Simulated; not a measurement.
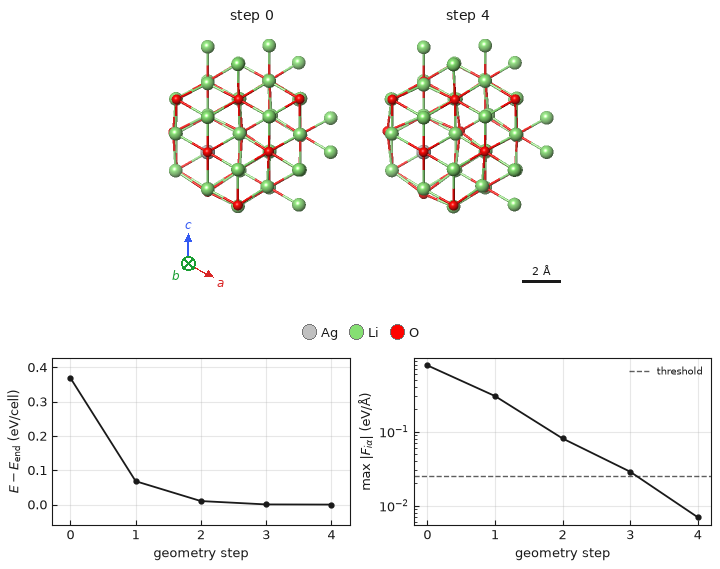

First and last geometry of a relaxation of a defect cell of composition Li31AgO16 (cell charge −1), with the history of the run. A ball-and-stick model of the atoms within 5.0 Å of the atom that moves most (axes of the cell of the calculation), seen along the b axis.

Case: Ag on a Li site (c), charge -1, atoms relaxed at the host's cell.

Method: DFT PBE, scalar-relativistic, plane waves, PAW. Settings: plane-wave cutoff 420 eV; k-point mesh 2 × 2 × 2; occupations gaussian; smearing width 0.01 eV; mesh shifted by (0.5, 0.5, 0.5); collinear spin; atoms relaxed in a fixed cell; force threshold 0.025 eV/Å; at most 45 steps.

Question: Did the run converge, and what did it change?

Answer: It converged. The largest moves, 0.12 Å, are those of O atoms. By element the largest moves are O 0.12 Å, Li 0.08 Å. Ag stays in place. The lattice vectors keep their values. Among the contacts that change: Ag–O 2.245 → 2.364 Å, Li–O 1.920 → 1.873 Å, Li–O 1.891 → 1.849 Å, Li–O 2.144 → 2.185 Å. Bond angles that change, for instance: O–Li–O 117.5° → 124.1°, O–Li–O 113.1° → 110.9°, O–Li–O 106.4° → 104.3°. After 4 geometry steps the energy has fallen by 0.369 eV per cell of the calculation. The largest force component goes from 0.79 to 0.007 eV/Å.

```json
{"step": "0", "E − E(0), meV/atom": "0.00", "largest force component, eV/Å": "0.7888"}
{"step": "1", "E − E(0), meV/atom": "-6.26", "largest force component, eV/Å": "0.3038"}
{"step": "2", "E − E(0), meV/atom": "-7.47", "largest force component, eV/Å": "0.0811"}
{"step": "3", "E − E(0), meV/atom": "-7.67", "largest force component, eV/Å": "0.0288"}
{"step": "4", "E − E(0), meV/atom": "-7.68", "largest force component, eV/Å": "0.0070"}
```

Limits of the set-up: the periodic images lie only 8.0 Å apart, so the values are limited by the cell's size; the cell is charged, on a uniform background, and energies carry no finite-size correction.

The PBE relaxation behind this (48 atoms in its input) took 1.9 min of wall time on 4 threads of Arm Neoverse V1, with a peak memory of 1.4 GiB. The command was `dft run input.yaml --threads 4 --pin off --max-ram 6144MiB --backend cpu --events-out ev --progress --plain --runs-dir out`. The machine was shared, so the time is rough. The program was a development build.
